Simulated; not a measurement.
# Calculations on Ti

### One mode

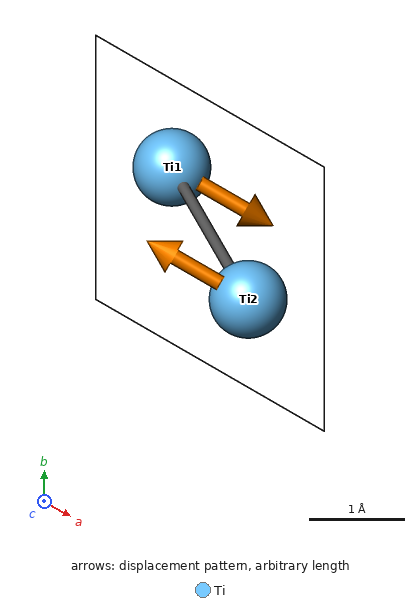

One vibrational mode of solid Ti relaxed at 18 GPa at the zone centre. Displacements are drawn as orange arrows; their common scale and sign are arbitrary. A ball-and-stick model of the cell of the calculation, seen along the c axis.

These are results of an electronic-structure code, DFT PBEsol, scalar-relativistic, plane waves, PAW, not measurements. (plane-wave cutoff 420 eV; k-point mesh 18 × 18 × 10; occupations fermi dirac; smearing width 0.15 eV; target pressure 18 GPa; no spin polarisation)

The frequencies depend somewhat on the k-mesh and the smearing.

### Give the symmetry, activity and frequency of this mode.

This is the E₂g mode (doubly degenerate; one member of the set is drawn) at 11.4 meV, the lowest optical level, Raman-active by symmetry. All motion is along a; atoms of one kind move against one another, with no net shift of their sublattice.

### One mode

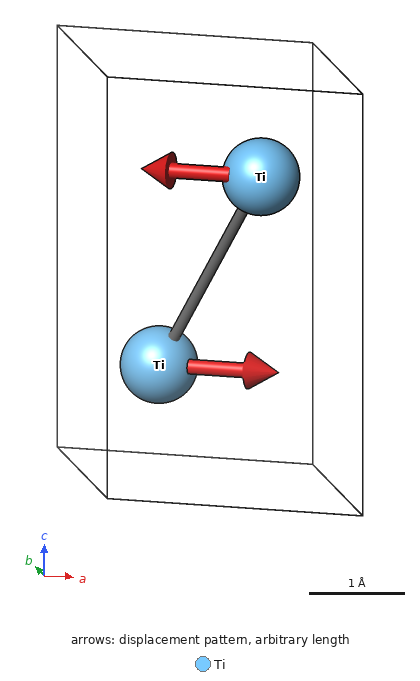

One vibrational mode of solid Ti relaxed at 7 GPa at the zone centre. The red arrows give the relative displacements of the atoms. A ball-and-stick model of the cell of the calculation, seen slightly off an axis.

The calculation used an electronic-structure code, DFT PBEsol, scalar-relativistic, plane waves, PAW.

Input
```yaml
crystal:
  lattice:
    - [2.8485852831, 0.0, 0.0]
    - [-1.4242926415, 2.46694722, 0.0]
    - [0.0, 0.0, 4.52412856]
  atoms:
    - { symbol: Ti, position: [0.3333333333, 0.6666666667, 0.25] }
    - { symbol: Ti, position: [0.6666666667, 0.3333333333, 0.75] }
basis:
  ecutwfc: 420
kpoints:
  mp_grid: { grid: [18, 18, 10] }
hamiltonian:
  xc: pbesol
scf:
  occupations: { method: fermi_dirac, width: 0.15 }
output:
  eigenvalues: true
phonons:
  method: dfpt
  eigenvectors: true
```

Run as
```bash
dft run input.yaml --threads 1 --pin off --max-ram 3072MiB --backend cpu --events-out ev --progress --plain --runs-dir out
```

The frequencies depend somewhat on the k-mesh and the smearing.

**What mode is this, and where does it lie in the spectrum?**

This is the E₂g mode (doubly degenerate; one member of the set is drawn) at 12.9 meV, the lowest optical level, Raman-active by symmetry. All motion is along a; atoms of one kind move against one another, with no net shift of their sublattice.

### Softest mode

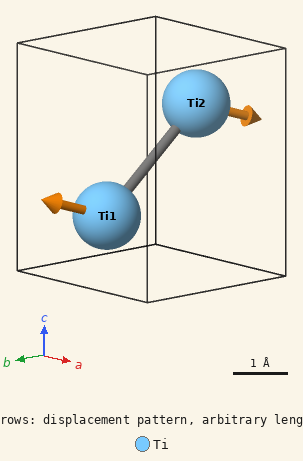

The lowest optical mode of crystalline Ti at 0.98 times its rest volume, space group P6₃/mmc (No. 194), at the zone centre. Displacements are drawn as orange arrows; their common scale and sign are arbitrary. A ball-and-stick model of the cell of the calculation, seen from a free direction.

All numbers below come from DFT PBEsol, scalar-relativistic, plane waves, PAW. Set-up: plane-wave cutoff 420 eV; k-point mesh 18 × 18 × 10; occupations fermi dirac; smearing width 0.15 eV; no spin polarisation.

The frequencies depend somewhat on the k-mesh and the smearing.

Q: Is this crystal at a minimum with respect to the drawn distortion?

A: Yes: this softest mode has a real frequency, and so have all others here. That speaks for this wave vector alone: the rest of the zone isn't judged here. This is the E₂g mode (doubly degenerate; one member of the set is drawn) at 13.4 meV, the lowest optical level, Raman-active by symmetry. All motion is along a; atoms of one kind move against one another, with no net shift of their sublattice.

### Softest mode

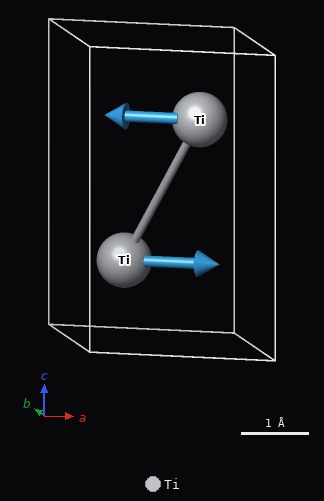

The lowest optical mode of crystalline Ti at 1.02 times its rest volume, space group P6₃/mmc (No. 194), at the zone centre. The blue arrows are the displacements of the atoms (eigenvector over the root of the mass), of arbitrary overall length and sign. A ball-and-stick model of the cell of the calculation, seen slightly off an axis.

Computed with an electronic-structure code, DFT PBEsol, scalar-relativistic, plane waves, PAW.

Input
```yaml
crystal:
  lattice:
    - [2.9218142591, 0.0, 0.0]
    - [-1.4609071296, 2.5303653735, 0.0]
    - [0.0, 0.0, 4.6312624142]
  atoms:
    - { symbol: Ti, position: [0.3333333333, 0.6666666667, 0.25] }
    - { symbol: Ti, position: [0.6666666667, 0.3333333333, 0.75] }
basis:
  ecutwfc: 420
kpoints:
  mp_grid: { grid: [18, 18, 10] }
hamiltonian:
  xc: pbesol
scf:
  occupations: { method: fermi_dirac, width: 0.15 }
output:
  eigenvalues: true
phonons:
  method: dfpt
  eigenvectors: true
```

Launched with:
```bash
dft run input.yaml --threads 1 --pin off --max-ram 3072MiB --backend cpu --events-out ev --progress --plain --runs-dir out
```

The frequencies depend somewhat on the k-mesh and the smearing.

### Is the structure stable against all modes at this point?

Yes: this softest mode has a real frequency, and so have all others here. That speaks for this wave vector alone: the rest of the zone isn't judged here. This is the E₂g mode (doubly degenerate; one member of the set is drawn) at 13.7 meV, the lowest optical level, Raman-active by symmetry. All motion is along a; atoms of one kind move against one another, with no net shift of their sublattice.

Cost: 4 timed runs behind this (PBEsol phonon) needed 39 to 42 s of wall time each, on one thread of Intel Xeon 6975P-C (Granite Rapids). The hosts were shared, so the times are rough. The program was a development build.
